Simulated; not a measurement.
Run report: Al7Ga8SiN16 (charge +1), geometry relaxation (part 2 of 3)

The same run, continued: Al7Ga8SiN16 (defect cell, 32 atoms in the cell, total charge +1); DFT PBE, scalar-relativistic, plane waves, PAW, no spin polarisation; cutoff 420 eV, 2×2×2 k-mesh, Gaussian smearing of 0.01 eV. The structure derives from a Materials Project entry. It belongs to a series of runs on one base structure; here: Si on a Al site (c), charge +1, atoms relaxed at the host's cell.

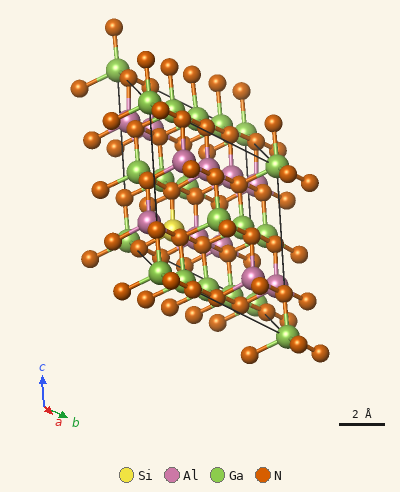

Fig. 1: The geometry at step 4 of the log (ball-and-stick view of the cell of the calculation, seen slightly off an axis; bonded neighbours outside the cell are drawn too).

## The program's output, continued
```
SCF iter   1: F=—  HF=-40844.754347 eV  |F-HF|=—  |Δ(HF+E_count)|=         —  Δρ=1.80e-3  dr2=8.70e-3  ethr=2.26e-5  ⟨swp⟩=3.0  Hψ=1108  notcnv=0  defer=112
preconditioner: auto → Resta (q_TF=auto, 2.492 Å⁻¹)  ε∞=4.4  [insulator: Δε(μ)=4.057 eV  Ē_g=15.405 eV  σ=0.010 eV  W_gap=1.00  n_scr=86 (ndim 8)  ℏωp=28.3 eV  f_vac=0.000  D(μ)=0.00/eV (n_scr^D=0)  ε∞_Penn≈4.4]
SCF iter   2: F=—  HF=-40844.751965 eV  |F-HF|=—  |Δ(HF+E_count)|=   2.38e-3  Δρ=8.46e-4  dr2=1.88e-3  ethr=4.18e-6  ⟨swp⟩=3.0  Hψ=1024  notcnv=0  defer=112
SCF iter   3: F=—  HF=-40844.751336 eV  |F-HF|=—  |Δ(HF+E_count)|=   6.29e-4  Δρ=1.99e-4  dr2=1.31e-4  ethr=9.06e-7  ⟨swp⟩=2.0  Hψ=850  notcnv=0  defer=112
SCF iter   4: F=—  HF=-40844.751320 eV  |F-HF|=—  |Δ(HF+E_count)|=   1.60e-5  Δρ=6.42e-5  dr2=1.32e-5  ethr=6.29e-8  ⟨swp⟩=2.0  Hψ=848  notcnv=0  defer=112
SCF iter   5: F=-40844.751321 eV  HF=-40844.751322 eV  |F-HF|=1.42e-6  |Δ(HF+E_count)|=   2.63e-6  Δρ=2.26e-5  dr2=1.66e-6  ethr=1.51e-9  ⟨swp⟩=17.8  Hψ=5198  notcnv=0
SCF 3 converged in 5 iterations: F = -40844.751321 eV  dr2 = 1.66e-6
  greatest PAW one-centre occupation: 0.995 electrons in one spin orbital (limit 2), on the Ga atom at site 14 (counted from 0), in its partial waves of l = 2
relax step   3: F+E_penalty+E_count = -40844.75132105 eV  Δ(F+E_penalty+E_count) = -1.310e-2 eV  max|allowed force component| = 7.306e-3 eV/Å  Δτ_max = 0.0169 Å  (5 SCF iters, dr2 threshold 3.14e-6 eV, accepted)
iter 1 solved again at ethr=7.99e-10 eV; its pass at ethr=3.10e-3 eV (dr2=1.66e-6 eV) is discarded
SCF iter   1: F=—  HF=-40844.751393 eV  |F-HF|=—  |Δ(HF+E_count)|=         —  Δρ=2.26e-5  dr2=1.66e-6  ethr=7.99e-10  ⟨swp⟩=1.0  Hψ=1288  notcnv=0
preconditioner: auto → Resta (q_TF=auto, 2.492 Å⁻¹)  ε∞=4.4  [insulator: Δε(μ)=4.058 eV  Ē_g=15.403 eV  σ=0.010 eV  W_gap=1.00  n_scr=86 (ndim 8)  ℏωp=28.3 eV  f_vac=0.000  D(μ)=0.00/eV (n_scr^D=0)  ε∞_Penn≈4.4]
SCF iter   2: F=—  HF=-40844.751322 eV  |F-HF|=—  |Δ(HF+E_count)|=   7.11e-5  Δρ=8.52e-6  dr2=2.82e-7  ethr=7.99e-10  ⟨swp⟩=2.0  Hψ=841  notcnv=0
SCF iter   3: F=—  HF=-40844.751322 eV  |F-HF|=—  |Δ(HF+E_count)|=   2.45e-8  Δρ=5.31e-6  dr2=1.16e-7  ethr=4.81e-11  ⟨swp⟩=7.0  Hψ=2796  notcnv=0
SCF iter   4: F=-40844.751322 eV  HF=-40844.751322 eV  |F-HF|=1.18e-8  |Δ(HF+E_count)|=   3.71e-8  Δρ=1.93e-6  dr2=1.24e-8  ethr=4.81e-11  ⟨swp⟩=7.5  Hψ=2823  notcnv=0
SCF 4 converged in 4 iterations: F = -40844.751322 eV  dr2 = 1.24e-8
  greatest PAW one-centre occupation: 0.995 electrons in one spin orbital (limit 2), on the Ga atom at site 13 (counted from 0), in its partial waves of l = 2
relax step   4: F+E_penalty+E_count = -40844.75132209 eV  Δ(F+E_penalty+E_count) = -1.038e-6 eV  max|allowed force component| = 7.131e-3 eV/Å  Δτ_max = 0.0000 Å  (4 SCF iters, accepted)
SCF converged after 4 iterations
Free energy (F): -40844.751322 eV
Harris-Foulkes:  -40844.751322 eV  (|F-HF|=1.18e-8)
Internal energy: -40844.751322 eV  (E = F + TS)
E sigma→0 (E₀):  -40844.751322 eV
Fermi energy:    9.839659 eV
--- Per-component energies (eV) ---
  E_band       = -45.782235
  E_kinetic    = 3235.685333
  E_local      = -19806.864411  (includes V_loc(G=0)·N_el)
  E_nonlocal   = 4246.647548
  E_hartree    = 8947.519276
  E_xc         = -1843.584458
  E_vxc        = -1932.730354  (∫ρ·V_xc dr)
  E_paw        = -21767.471687  (= ΣΔE_a)
  E_vpaw       = -3683.565964  (= ΣTr[D̂ρ^β])
  E_aug_tail   = 0.001103  (compensation charges beyond the density's cutoff)
  E_ewald      = -13856.684025
  E_smearing   = -0.000000  (= −TS)
  E_closure    = -0.000000  (closes the sum)
  E_deformation_potential = 17.190993  (in the stress; not in F)
  Σ components = -40844.751322   (vs F -40844.751322, Δ=0.00e0)
--- Forces (eV/Å), atoms counted from 1 ---
  atom   1  Si     0.00194323     0.00127292     0.00164337
  atom   2  Al    -0.00058902     0.00144999     0.00115426
  atom   3  Al     0.00045870    -0.00087072    -0.00003778
  atom   4  Al    -0.00041341    -0.00022458     0.00042589
  atom   5  Al    -0.00030523     0.00035322     0.00134095
  atom   6  Al    -0.00030908    -0.00006792     0.00031602
  atom   7  Al     0.00109104     0.00116530     0.00154814
  atom   8  Al     0.00121606    -0.00024308     0.00037669
  atom   9  Ga     0.00100047     0.00326880     0.00114530
  atom  10  Ga     0.00159439    -0.00347209     0.00076252
  atom  11  Ga    -0.00379412     0.00097024    -0.00005696
  atom  12  Ga    -0.00287740    -0.00109383     0.00050441
  atom  13  Ga    -0.00095537     0.00288643     0.00050462
  atom  14  Ga     0.00366840     0.00060428     0.00063268
  atom  15  Ga    -0.00071635    -0.00247714     0.00053661
  atom  16  Ga     0.00354705    -0.00048387     0.00061507
  atom  17  N     -0.00035898    -0.00046160     0.00445563
  atom  18  N     -0.00067484    -0.00053265     0.00309022
  atom  19  N      0.00048964    -0.00177617     0.00115504
  atom  20  N     -0.00066014     0.00154596     0.00074252
  atom  21  N      0.00029534     0.00081727    -0.00088658
  atom  22  N     -0.00148298    -0.00019718    -0.00145981
  atom  23  N      0.00089101    -0.00145762    -0.00155532
  atom  24  N     -0.00031725     0.00021487    -0.00165129
  atom  25  N     -0.00257223    -0.00067401    -0.00713176
  atom  26  N      0.00048731    -0.00092589     0.00051670
  atom  27  N      0.00045033     0.00087085    -0.00023366
  atom  28  N      0.00221862    -0.00057216    -0.00126009
  atom  29  N     -0.00270105     0.00015021    -0.00218984
  atom  30  N      0.00031386    -0.00127099     0.00012218
  atom  31  N     -0.00171320     0.00100688    -0.00000394
  atom  32  N      0.00077524     0.00022484    -0.00513713
  max |Σ_I F_I| component: 1.54e-5 eV/Å
--- Charged-cell corrections in eV (Makov–Payne, q = +1.000 e, ε = [9.624, 9.624, 9.669]) ---
  F (periodic)     = -40844.751322  (uncorrected; the corrections below are reported, never added to it)
  E_corr1          = +0.303728  (monopole, q²α_M/2ε̄L, of the cell on which ε is isotropic)
  F Makov-Payne    = -40844.447594  (F + E_corr1; no measured alignment; for a localised charge, not one spread in a band: unchecked)
  no potential alignment in this run, which stands beside a crystal: run the host's input off dft write-host-input, and read the two finished runs by dft place-levels (neither reads a slab, a wire or a sheet, whose cell leaves a vacuum)
--- Band table (eV) ---
  k-point 0: bands = ["-7.2534", "-6.5316", "-6.5315", "-6.5171", "-6.0484", "-6.0438", "-6.0294", "-6.0292", "-5.9249", "-5.9143", "-5.9142", "-5.8866", "-5.8746", "-5.8746", "-5.8355", "-5.8346", "-4.8469", "-4.8408", "-4.8407", "-4.8400", "-4.8397", "-4.8150", "-4.8111", "-4.8111", "-4.8043", "-4.8043", "-4.7992", "-4.7992", "-4.7938", "-4.7938", "-4.7938", "-4.7888", "-4.7211", "-4.7211", "-4.7184", "-4.7173", "-4.7157", "-4.7010", "-4.7009", "-4.7007", "-4.7007", "-4.6966", "-4.6794", "-4.6794", "-4.0538", "-4.0535", "-3.9968", "-3.9640", "-3.7852", "-3.7808", "-3.7149", "-3.7148", "-3.6106", "-3.5891", "-3.5889", "-3.5752", "1.6204", "2.3459", "2.3461", "2.5722", "2.6174", "2.7106", "2.7942", "2.7943", "3.0026", "3.0263", "3.2770", "3.2771", "4.3395", "4.4797", "4.4800", "4.5090", "5.0124", "5.0125", "5.1978", "5.2312", "5.2892", "5.4147", "5.4383", "5.4383", "5.4508", "5.5774", "5.5853", "5.5855", "6.1886", "6.2518", "6.2520", "6.5818", "6.5876", "6.5876", "6.5972", "6.6015", "6.7153", "6.7154", "6.7164", "6.7679", "7.4955", "7.5634", "7.5636", "7.7259", "7.7604", "7.7708", "7.7709", "7.8108", "12.7738", "12.9007", "12.9008", "13.0216", "13.3803", "13.4263", "13.4263", "13.5316", "13.5736", "13.6518", "13.7827", "13.7828", "13.8181", "13.8716", "13.9336", "13.9337", "15.6834", "15.8654", "15.8656", "15.9655", "16.2659", "16.2661", "16.2766", "16.3357", "17.0060", "17.2345", "17.2346", "17.2844", "17.8761", "17.9432", "18.0895", "18.0896"]
  k-point 1: bands = ["-7.3265", "-6.5772", "-6.2999", "-6.2998", "-6.2123", "-6.1604", "-6.1274", "-5.9750", "-5.9748", "-5.9530", "-5.8839", "-5.8617", "-5.8616", "-5.8364", "-5.8338", "-5.8337", "-4.8585", "-4.8502", "-4.8502", "-4.8482", "-4.8459", "-4.8459", "-4.8439", "-4.8326", "-4.8294", "-4.7948", "-4.7794", "-4.7663", "-4.7662", "-4.7595", "-4.7580", "-4.7580", "-4.7423", "-4.7423", "-4.7413", "-4.7387", "-4.7355", "-4.7354", "-4.7013", "-4.6914", "-4.6685", "-4.6039", "-4.4804", "-4.4804", "-4.4348", "-4.2042", "-4.2040", "-4.0772", "-4.0259", "-3.7712", "-3.6427", "-3.6427", "-3.6010", "-3.4910", "-3.3800", "-3.3799", "1.5948", "2.0372", "2.0374", "2.5660", "2.6012", "2.9320", "2.9400", "2.9401", "3.1783", "3.2031", "3.4332", "4.1393", "4.2357", "4.2357", "4.3010", "4.3662", "4.4054", "4.4055", "4.5925", "5.1487", "5.2360", "5.3092", "5.3092", "5.8960", "5.8961", "5.9313", "6.2042", "6.2720", "6.2722", "6.3730", "6.4169", "6.4169", "6.4583", "6.4733", "6.5076", "6.5453", "6.5454", "6.7185", "7.0313", "7.0316", "7.2169", "7.3120", "7.3320", "7.3320", "7.5222", "7.5870", "7.7314", "7.7316", "11.8685", "12.4661", "12.6370", "12.6370", "13.7692", "13.7694", "13.8502", "13.8510", "14.0171", "14.0173", "14.3993", "14.4083", "14.4929", "14.4930", "14.6168", "15.0631", "15.3695", "15.5484", "15.9642", "15.9645", "16.1228", "16.1263", "16.2191", "16.2870", "16.5331", "16.5332", "17.0335", "17.4530", "17.4531", "17.6151", "17.6809", "17.8799"]
  k-point 2: bands = ["-7.3239", "-6.6219", "-6.2908", "-6.2892", "-6.1929", "-6.1645", "-6.0480", "-6.0279", "-5.9347", "-5.9337", "-5.9060", "-5.8833", "-5.8706", "-5.8492", "-5.8422", "-5.8245", "-4.8798", "-4.8613", "-4.8487", "-4.8473", "-4.8432", "-4.8403", "-4.8390", "-4.8236", "-4.8217", "-4.7889", "-4.7759", "-4.7625", "-4.7614", "-4.7574", "-4.7569", "-4.7520", "-4.7493", "-4.7482", "-4.7401", "-4.7341", "-4.7226", "-4.7213", "-4.7184", "-4.6976", "-4.6885", "-4.6822", "-4.5542", "-4.4508", "-4.3271", "-4.2646", "-4.2556", "-3.9574", "-3.8890", "-3.8791", "-3.6964", "-3.6291", "-3.5698", "-3.4581", "-3.4308", "-3.3957", "1.5478", "2.0462", "2.0658", "2.5842", "2.7583", "2.8251", "2.8784", "3.0774", "3.0980", "3.3670", "3.5954", "3.5979", "3.8816", "4.2094", "4.2379", "4.4432", "4.5711", "4.7211", "4.7429", "5.0334", "5.2646", "5.3303", "5.3896", "5.8238", "5.9324", "5.9781", "6.1763", "6.2120", "6.2571", "6.3206", "6.3423", "6.4102", "6.4227", "6.4862", "6.4875", "6.5400", "6.5699", "6.7752", "7.1387", "7.1418", "7.1852", "7.2864", "7.3430", "7.3505", "7.5208", "7.5596", "7.6253", "7.7450", "12.0334", "12.0914", "12.6036", "12.7433", "13.7449", "13.7690", "13.7931", "13.8709", "14.0064", "14.2384", "14.4163", "14.5158", "14.5197", "14.6426", "14.7376", "14.8940", "15.1418", "15.7607", "15.8200", "16.0015", "16.0338", "16.1819", "16.2046", "16.2403", "16.5669", "16.6288", "17.0321", "17.1254", "17.4846", "17.6297", "17.7334", "17.9070"]
  k-point 3: bands = ["-7.3239", "-6.6219", "-6.2908", "-6.2892", "-6.1929", "-6.1645", "-6.0480", "-6.0279", "-5.9347", "-5.9337", "-5.9060", "-5.8833", "-5.8706", "-5.8492", "-5.8422", "-5.8245", "-4.8798", "-4.8613", "-4.8487", "-4.8473", "-4.8432", "-4.8403", "-4.8390", "-4.8236", "-4.8217", "-4.7888", "-4.7759", "-4.7625", "-4.7614", "-4.7574", "-4.7569", "-4.7520", "-4.7494", "-4.7482", "-4.7401", "-4.7341", "-4.7226", "-4.7212", "-4.7184", "-4.6976", "-4.6885", "-4.6822", "-4.5542", "-4.4508", "-4.3271", "-4.2646", "-4.2556", "-3.9574", "-3.8890", "-3.8791", "-3.6964", "-3.6291", "-3.5697", "-3.4581", "-3.4308", "-3.3957", "1.5477", "2.0463", "2.0658", "2.5842", "2.7583", "2.8251", "2.8784", "3.0773", "3.0980", "3.3670", "3.5954", "3.5979", "3.8816", "4.2094", "4.2379", "4.4432", "4.5711", "4.7211", "4.7429", "5.0334", "5.2646", "5.3302", "5.3896", "5.8238", "5.9324", "5.9781", "6.1763", "6.2120", "6.2571", "6.3206", "6.3423", "6.4102", "6.4227", "6.4862", "6.4876", "6.5400", "6.5699", "6.7752", "7.1386", "7.1418", "7.1852", "7.2864", "7.3430", "7.3504", "7.5208", "7.5595", "7.6253", "7.7450", "12.0334", "12.0913", "12.6036", "12.7433", "13.7449", "13.7690", "13.7931", "13.8708", "14.0065", "14.2384", "14.4163", "14.5158", "14.5197", "14.6426", "14.7376", "14.8941", "15.1418", "15.7607", "15.8199", "16.0014", "16.0338", "16.1819", "16.2046", "16.2404", "16.5670", "16.6288", "17.0321", "17.1253", "17.4846", "17.6297", "17.7334", "17.9071"]
```

Run time: the PBE relaxation behind this (32 atoms in its input) took 25 s of wall time on 4 threads of Intel Xeon Platinum 8375C (Ice Lake), with a peak memory of 1.3 GiB. Command: `dft run input.yaml --threads 4 --pin off --max-ram 10240MiB --backend cpu --events-out ev --progress --plain --runs-dir out`. The machine was shared with other jobs. The program was a development build.
